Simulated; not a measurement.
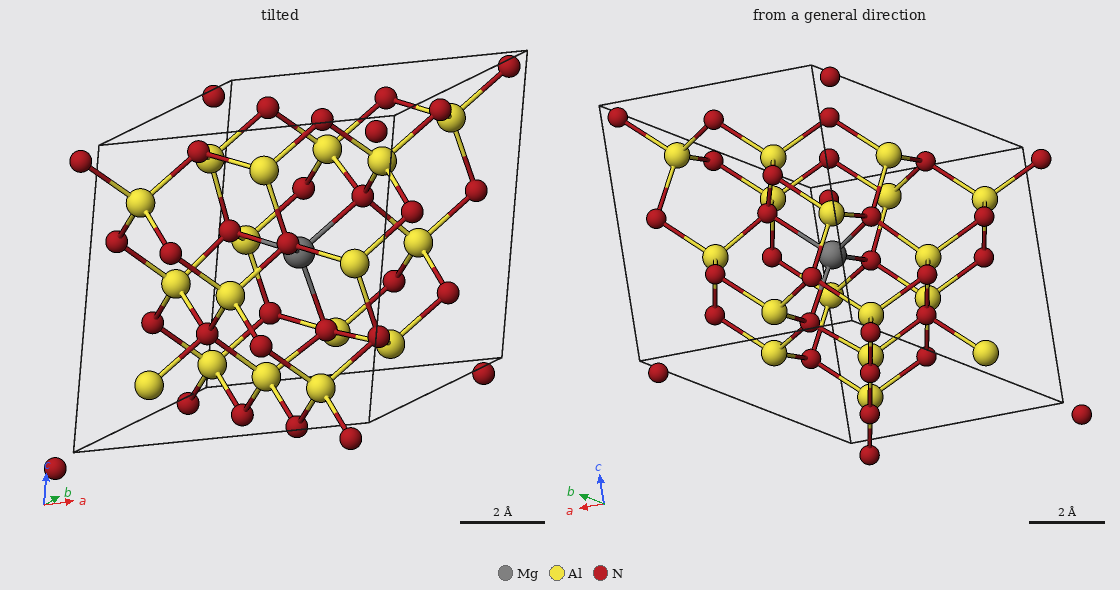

An orthographic ball-and-stick view of the structure, slightly off an axis and from a general direction. The lines enclose the supercell; boundary atoms appear with their images. The host is AlN, in a cell of 36 sites, and the cell carries a charge of +1.

### Which defect is modelled here, and what are its neighbours?

Magnesium on an aluminium site (a substitutional impurity). It is bonded to four N in a tetrahedral arrangement at about 2.0 to 2.1 Å.

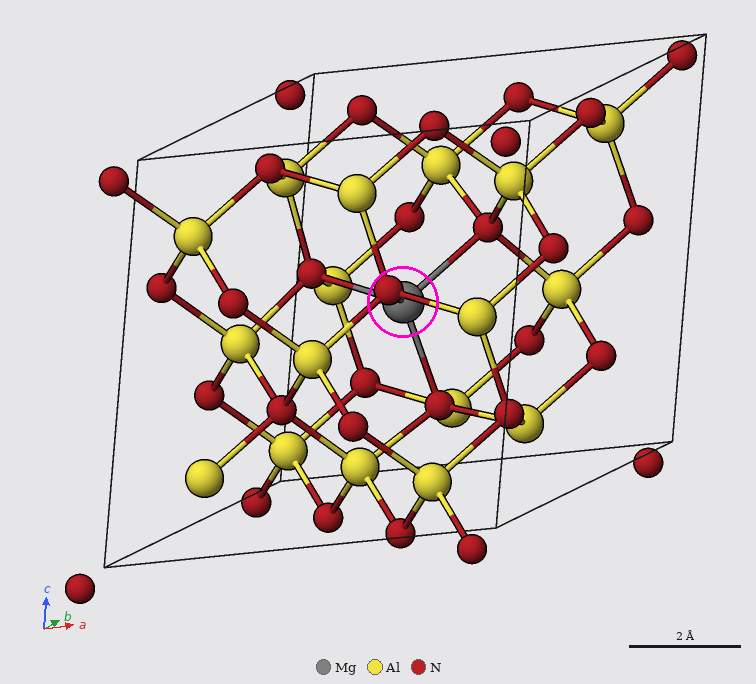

The same cell with a ring at the defect's site.

The atoms were relaxed in the host's cell with DFT PBE, scalar-relativistic, plane waves, PAW.

Run time: the PBE relaxation behind this (36 atoms in its input) needed 23 s (wall time) on 4 threads of virtual AMD Turin (Zen 5), with a peak memory of 1.1 GiB. The machine was shared, so the time is rough. The program was a development build.
